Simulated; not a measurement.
**Run report: TiAl, single-point calculation**

TiAl (P4/mmm, 2 atoms in the cell), computed with DFT r2SCAN, scalar-relativistic, plane waves, PAW, no spin polarisation.

The structure derives from a Materials Project entry. It belongs to a series of runs on one base structure; here: strain along c alone, the other axes held, atoms relaxed: -1.5 %. Figures and captions count atoms from 1; the log counts them from 0 in places.

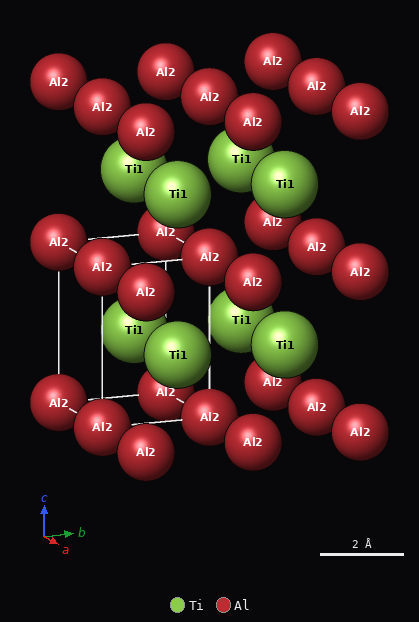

Fig. 1: The structure as given in the input (spheres-only view of the cell of the calculation, repeated 2 × 2 × 2, seen slightly off an axis; atoms are numbered from 1 in the order of the input). An atom can appear more than once, as a periodic image.

## Results in brief

- outcome: converged
- space group (tolerance 0.01 Å): P4/mmm (123)
- electrons treated: 15
- free energy: −3045.6849 eV
- Fermi energy: 11.327 eV
- gap on the k-point mesh: none (metallic)
- pressure: 1.94 GPa
- largest force (length of the vector): under 0.001 eV/Å
- hardware: 1 thread of Arm Neoverse V1, 24 GiB of memory available, shared host
- wall time: 31 s
- peak memory: 0.53 GiB

## Input
```yaml
crystal:
  lattice:
    - [2.8098424331, 0.0, 0.0]
    - [0.0, 2.8098424331, 0.0]
    - [0.0, 0.0, 4.0047807874]
  atoms:
    - { symbol: Ti, position: [0.5, 0.5, 0.5] }
    - { symbol: Al, position: [0.0, 0.0, 0.0] }
basis:
  ecutwfc: 500
kpoints:
  mp_grid: { grid: [18, 18, 14] }
hamiltonian:
  xc: r2scan
scf:
  occupations: { method: gaussian, width: 0.1 }
output:
  forces: true
  stress: true
  eigenvalues: true
  write_density: true
  write_potential: true
  elf: true
  volumetric_format: npy
```

Launch command:
```bash
dft run input.yaml --threads 1 --pin off --max-ram 2560MiB --backend cpu --events-out ev --progress --plain --runs-dir out
```

## What the program printed
```
Engine: dft, aarch64-unknown-linux-gnu
Pseudopotentials: kind: paw
Pseudopotential: Ti, paw, valence charge 12, recommended cutoff 500 eV (meta_gga), Ti.paw
Pseudopotential: Al, paw, valence charge 3, recommended cutoff 500 eV (meta_gga), Al.paw
Functional definition: r2SCAN
  parameter k0 = 0.174
  parameter k1 = 0.065
  parameter a1 = 4.9479
  exchange = r2scan_x(k0 = k0, k1 = k1, a1 = a1)
  correlation = r2scan_c
Crystal: 2 atoms, lattice volume = 31.619 Å³
Basis set: ecut = 500 eV, 807 PW (Γ), exchange–correlation on 96×96×120 points (64 copies of the dense FFT grid, shifted against one another)
Bands: 12, of which v1, the nominal top of the filled ones, is band 8 counted from 1 (7 counted from 0)
Symmetry: 16 space group operations
Space group: P4/mmm (ITA 123), of the structure as read, at distance tolerance 3.2e-5 Å
k-points: 440 of 4536
Non-local potential: Ti, projectors of the file, l = 0: 3, l = 1: 2, l = 2: 3, l = 3: 1
Non-local potential: Al, projectors of the file, l = 0: 2, l = 1: 2, l = 2: 1
PAW form: soft (Blöchl's): semilocal exchange-correlation on the pseudo side does not see the compensation charge
PAW frozen core: Ti, regenerated for the run's functional (the file was generated under x = pbe(κ = 0.804, μ = 0.2195149727645171), c = pbe(β = 0.06672455060314922))
PAW frozen core: Al, regenerated for the run's functional (the file was generated under x = pbe(κ = 0.804, μ = 0.2195149727645171), c = pbe(β = 0.06672455060314922))
PAW one-centre angular grid: Ti, 590 points (default); XC on 160 Gauss nodes
PAW one-centre angular grid: Al, 302 points (default); XC on 160 Gauss nodes
Initial density: superposition of atomic densities (neutral atoms: chi_scale 0, normalization atom), corrected by the library's trained network
Initial wavefunctions: pseudopotential atomic-orbital guess
Functional: x = r2scan, c = r2scan; τ floored in thin density (d = 2e-4 eV/Å³)
SCF iter   1: F=—  HF=-3045.652200 eV  |F-HF|=—  |Δ(HF+E_count)|=         —  Δρ=1.14e-2  dr2=3.36e-2  dr2_τ=1.96e-2  ethr=1.77e-3  ⟨swp⟩=4.9  Hψ=26900  notcnv=0
preconditioner: auto → none  [metal: Δε(μ)=0.001 eV  Ē_g=5.873 eV  σ=0.100 eV  W_gap=0.01  n_scr=6 (ndim 8)  ℏωp=17.5 eV  f_vac=0.000  D(μ)=1.59/eV (n_scr^D=14)  sad-step TF]
SCF iter   2: F=—  HF=-3045.684343 eV  |F-HF|=—  |Δ(HF+E_count)|=   3.21e-2  Δρ=4.11e-3  dr2=3.88e-3  dr2_τ=5.34e-4  ethr=2.24e-4  ⟨swp⟩=2.3  Hψ=13167  notcnv=0  defer=99
SCF iter   3: F=—  HF=-3045.684594 eV  |F-HF|=—  |Δ(HF+E_count)|=   2.51e-4  Δρ=1.89e-3  dr2=9.17e-4  dr2_τ=4.31e-5  ethr=2.59e-5  ⟨swp⟩=2.1  Hψ=6666  notcnv=0  defer=99
SCF iter   4: F=—  HF=-3045.684836 eV  |F-HF|=—  |Δ(HF+E_count)|=   2.42e-4  Δρ=8.60e-4  dr2=2.05e-4  dr2_τ=1.95e-5  ethr=6.11e-6  ⟨swp⟩=2.7  Hψ=7773  notcnv=0  defer=99
SCF iter   5: F=—  HF=-3045.684859 eV  |F-HF|=—  |Δ(HF+E_count)|=   2.30e-5  Δρ=2.20e-4  dr2=7.45e-6  dr2_τ=5.91e-7  ethr=1.37e-6  ⟨swp⟩=2.2  Hψ=6260  notcnv=0  defer=99
SCF iter   6: F=—  HF=-3045.684863 eV  |F-HF|=—  |Δ(HF+E_count)|=   4.84e-6  Δρ=2.14e-5  dr2=5.09e-8  dr2_τ=3.79e-9  ethr=6.67e-10  ⟨swp⟩=6.5  Hψ=29475  notcnv=0
SCF iter   7: F=-3045.684863 eV  HF=-3045.684863 eV  |F-HF|=1.10e-10  |Δ(HF+E_count)|=   5.01e-8  Δρ=2.25e-6  dr2=1.17e-9  dr2_τ=5.68e-11  ethr=3.40e-10  ⟨swp⟩=4.8  Hψ=26369  notcnv=0
SCF 1 converged in 7 iterations: F = -3045.684863 eV  dr2 = 1.17e-9
  greatest PAW one-centre occupation: 1.001 electrons in one spin orbital (limit 2), on the Ti atom at site 0 (counted from 0), in its partial waves of l = 1
```

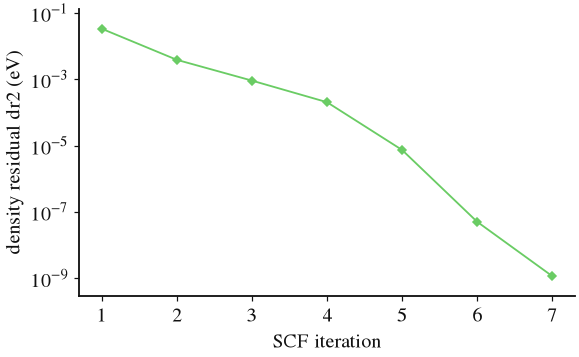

Fig. 2: Convergence of the self-consistent field: density residual dr2 against the SCF iteration. The residual falls at every step.

```
SCF converged after 7 iterations
Free energy (F): -3045.684863 eV
Harris-Foulkes:  -3045.684863 eV  (|F-HF|=1.10e-10)
Internal energy: -3045.677017 eV  (E = F + TS)
E sigma→0 (E₀):  -3045.680940 eV
Entropy (-TS):   -0.007847 eV (-3.923 meV/atom)
Fermi energy:    11.326783 eV
--- Per-component energies (eV) ---
  E_band       = -173.493240
  E_kinetic    = 297.843111
  E_local      = -1057.849930  (includes V_loc(G=0)·N_el)
  E_nonlocal   = 17.959158
  E_hartree    = 453.952673
  E_xc         = -130.567077
  E_vxc        = -165.172229  (∫ρ·V_xc dr)
  E_paw        = -1530.630900  (= ΣΔE_a)
  E_vpaw       = -184.532360  (= ΣTr[D̂ρ^β])
  E_aug_tail   = 0.000088  (compensation charges beyond the density's cutoff)
  E_vtau       = 10.354090  (kinetic-family band-sum trace: ∫τ·v_τ [+ j·A + Jᵃ·Aᵃ] dr)
  E_ewald      = -1096.070575
  E_core_change = -0.313565  (= ΣΔE_core)
  E_smearing   = -0.007847  (= −TS)
  E_closure    = 0.000000  (closes the sum)
  Σ components = -3045.684863   (vs F -3045.684863, Δ=0.00e0)
--- Forces (eV/Å), atoms counted from 1 ---
  atom   1  Ti     0.00000000    -0.00000000    -0.00000000
  atom   2  Al    -0.00000000     0.00000000     0.00000000
  max |Σ_I F_I| component: 6.28e-29 eV/Å
--- Stress (GPa, compression-positive) ---
        1.454822       0.000000       0.000000
        0.000000       1.454822       0.000000
        0.000000       0.000000       2.906007
  P = ⅓ Tr σ = 1.9386 GPa (19.386 kbar)
--- Band table (eV; the first three rows and the last of 440) ---
  k-point 0: bands = ["-47.6093", "-22.9694", "-22.4835", "-22.4835", "1.6111", "9.3353", "10.3294", "10.9804", "13.7213", "13.7213", "15.0692", "18.2051"]
  k-point 1: bands = ["-47.6093", "-22.9705", "-22.4835", "-22.4835", "1.6627", "9.0812", "10.3389", "11.1264", "13.6987", "13.6987", "15.0700", "18.3608"]
  k-point 2: bands = ["-47.6092", "-22.9737", "-22.4834", "-22.4834", "1.8152", "8.4992", "10.3658", "11.4072", "13.6368", "13.6368", "15.0723", "18.7941"]
  k-point 439: bands = ["-47.4810", "-22.9330", "-22.9330", "-22.8591", "8.6526", "8.8314", "8.8314", "13.5471", "13.7818", "14.0040", "15.6517", "15.6517"]
```

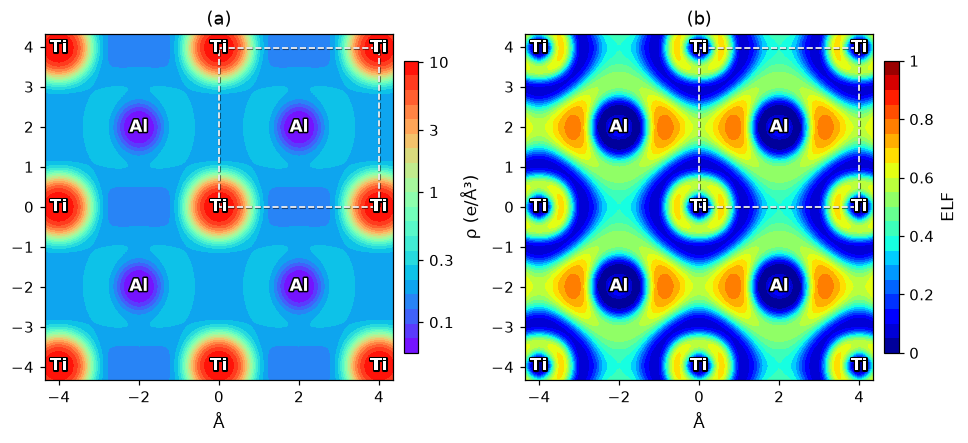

Fig. 3: (a) valence pseudo-density; (b) electron localisation function on the (110) plane of the conventional cell. Atoms in the plane: Ti and Al. Ti–Al (2.82 Å): the density is about 0.21 e/Å³ at the midpoint; the ELF is about 0.35 at the midpoint, which marks nearly free electrons, as in a simple metal. Away from the nuclei the density in this plane falls to 0.14 e/Å³ at its lowest. The strong features right at Ti lie inside the PAW spheres (semicore, d or f shells) and say nothing about bonding. The plotted fields are those of the smooth pseudo-waves, so they aren't physical inside the PAW spheres.

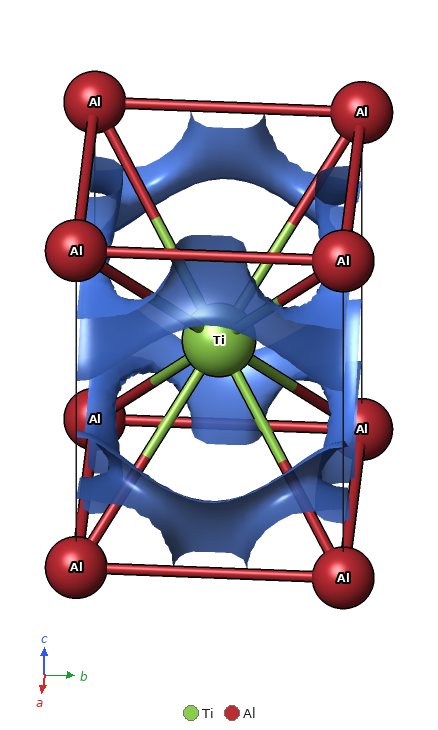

Fig. 4: Isosurface of the electron localisation function at 0.65 (blue), seen at an oblique angle. Only the valence region is drawn (cores and ρ < 0.01 e/Å³ removed). Sticks mark near contacts. The outline is the cell set on symmetry axes. The ELF exceeds this value in sheets that run through the cell in two directions, counted in one cell of 2 atoms.  Values along some short contacts: Ti–Ti (2.81 Å): the ELF is about 0.30 at the midpoint; no localised pair between them. Al–Al (2.81 Å): the ELF peaks at about 0.70 between the atoms.

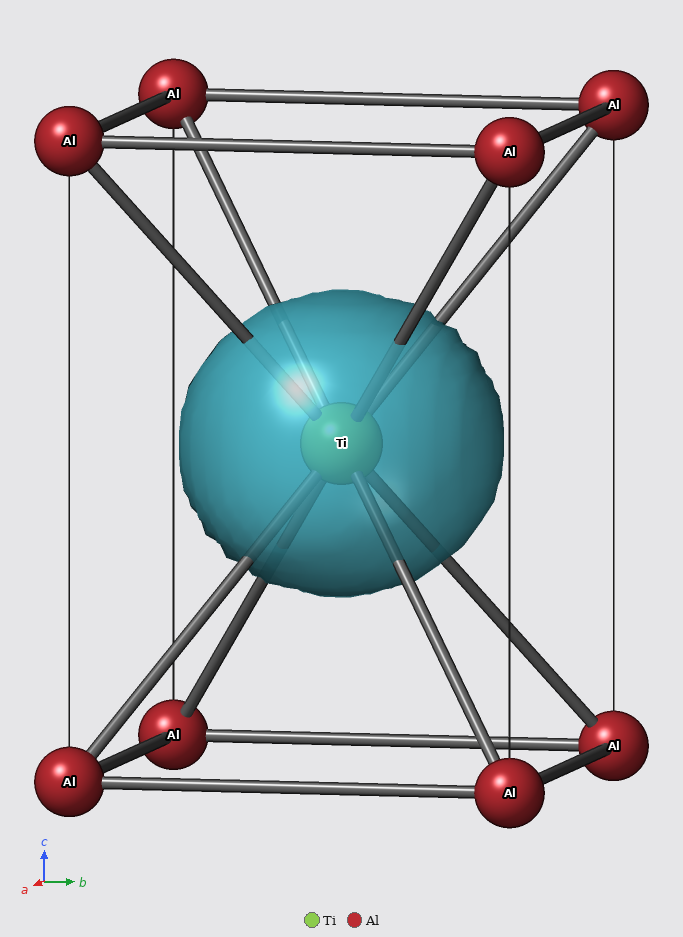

Fig. 5: Isosurface of the valence charge density (pseudo) at 0.4 e/Å³ (cyan), seen slightly off an axis. Sticks mark near contacts. The outline is the cell set on symmetry axes. At this value the density breaks into separate islands; it holds about 60 % of the electrons treated as valence (semicore included). It is pinched off along the Ti–Ti (2.81 Å), Al–Al (2.81 Å) and Ti–Al (2.82 Å) contacts. On the grid the lowest density along these lines, outside the cores, is 0.24 e/Å³ (Ti–Ti, 2.81 Å), 0.23 e/Å³ (Al–Al, 2.81 Å) and 0.21 e/Å³ (Ti–Al, 2.82 Å).
